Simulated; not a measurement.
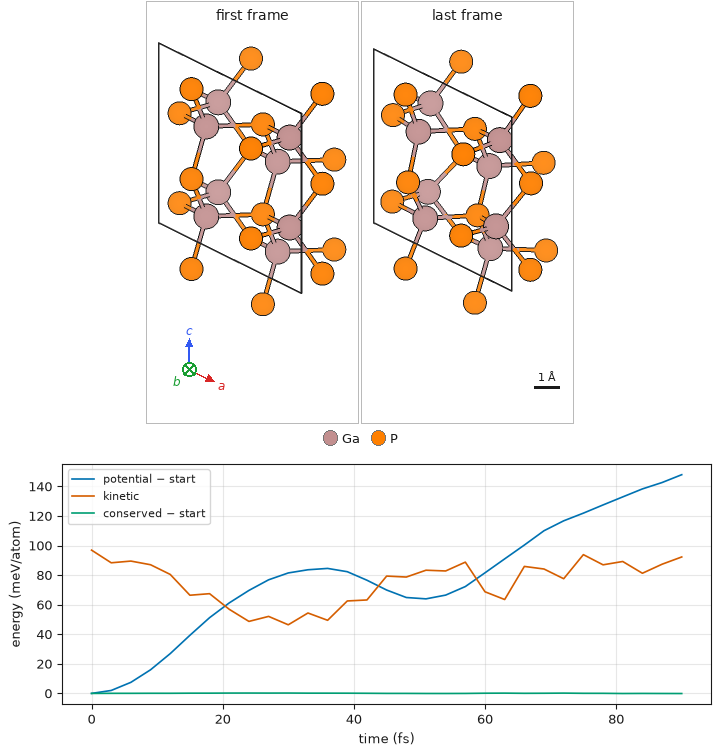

A Born-Oppenheimer molecular dynamics run of a 16-atom cell of GaP (set up in P6_3mc), 90 fs long. Style: ball-and-stick. Shown: the simulation cell, along the b axis. Bonds to atoms that aren't drawn are left out.

The calculation used DFT PBE, scalar-relativistic, plane waves, PAW. Run with plane-wave cutoff 420 eV; k-point mesh 2 × 2 × 2; Fermi-Dirac smearing 0.0689 eV; volume 1.02 times that of the reference cell; Langevin thermostat and barostat (NPT); set temperature 800 K; time step 3 fs; friction 0.02 per fs; target pressure 10 GPa.

Input file:
```yaml
crystal:
  lattice:
    - [-1.9335807365, 3.3490600762, -6.3748739041]
    - [-1.9335807365, 3.3490600762, 6.3748739041]
    - [7.734322946, 0.0, 0.0]
  atoms:
    - { symbol: Ga, position: [0.9166394217, 0.4166939117, 0.3333333333] }
    - { symbol: Ga, position: [0.4166394217, 0.9166939117, 0.3333333333] }
    - { symbol: Ga, position: [0.9166394217, 0.4166939117, 0.8333333333] }
    - { symbol: Ga, position: [0.4166394217, 0.9166939117, 0.8333333333] }
    - { symbol: Ga, position: [0.3333060883, 0.3333605783, 0.1666666667] }
    - { symbol: Ga, position: [0.8333060883, 0.8333605783, 0.1666666667] }
    - { symbol: Ga, position: [0.3333060883, 0.3333605783, 0.6666666667] }
    - { symbol: Ga, position: [0.8333060883, 0.8333605783, 0.6666666667] }
    - { symbol: P, position: [0.7296939117, 0.6036394217, 0.3333333333] }
    - { symbol: P, position: [0.2296939117, 0.1036394217, 0.3333333333] }
    - { symbol: P, position: [0.7296939117, 0.6036394217, 0.8333333333] }
    - { symbol: P, position: [0.2296939117, 0.1036394217, 0.8333333333] }
    - { symbol: P, position: [0.1463605783, 0.5203060883, 0.1666666667] }
    - { symbol: P, position: [0.6463605783, 0.0203060883, 0.1666666667] }
    - { symbol: P, position: [0.1463605783, 0.5203060883, 0.6666666667] }
    - { symbol: P, position: [0.6463605783, 0.0203060883, 0.6666666667] }
basis:
  ecutwfc: 420
kpoints:
  mp_grid: { grid: [2, 2, 2], shift: [0.5, 0.5, 0.5] }
hamiltonian:
  xc: pbe
scf:
  occupations: { method: fermi_dirac, width: 0.0689 }
  lower_state_search: "off"
  convergence: { dr2_threshold: 1.0e-07 }
output:
  forces: true
  stress: true
md:
  timestep: 3.0
  n_steps: 30
  ensemble: npt_langevin
  temperature: 800.0
  initial_velocities: maxwell_boltzmann
  seed: 39335
  friction: 0.02
  pressure: 10.0
```

Run as
```bash
dft run input.yaml --threads 4 --pin off --max-ram 5120MiB --backend cpu --events-out ev --progress --plain --runs-dir out
```

### Is this trajectory numerically sound?

The conserved quantity stays between −0.083 and 0.24 meV per atom of its start. A straight-line fit has a slope that amounts to −0.14 meV per atom over 90 fs (0.2 % of the mean kinetic energy), and the ripple about it is 0.6 % of the kinetic energy's fluctuation. With a drift under 2 % and a ripple under 7 %, the integration is accurate. Over the second half the temperature averages 640 K (spread ±60 K). The potential energy still changes at the end, so equilibrium isn't shown. The potential energy in the second half lies on average 103 meV per atom above the first frame. The mean pressure there is 7.7 GPa. The volume ends −9.6 % from the start.

The run took roughly 7 core-minutes on a shared host.
